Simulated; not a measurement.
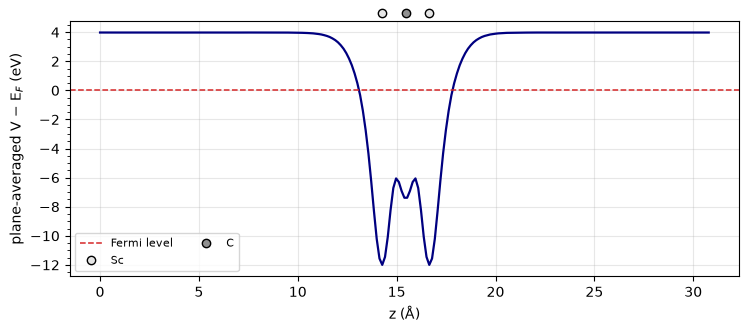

Figure. Sc2C (slab). Plane average of the electrostatic potential (local pseudopotential plus Hartree) felt by an electron across the slab. Circles mark the heights of the atoms.

The calculation used DFT PBE+D3(BJ), scalar-relativistic, plane waves, PAW.

Core electrons are frozen (PAW), and the valence fields are smoothed inside the atomic spheres.

> What is the work function?

The potential is flat in the vacuum, 4.0 eV above the Fermi level; this is the work function, the same on both faces.

> What are the slab's thickness and the vacuum gap?

The outermost nuclei are 2.4 Å apart, in 3 atomic planes; the rest of the cell's height, 28.6 Å, is vacuum.

The PBE+D3(BJ) single point behind this (3 atoms in its input) took 4.7 s on one thread of AMD EPYC 9R45 (Zen 5), with a peak memory of 0.56 GiB. The host was shared, and the program was a development build.
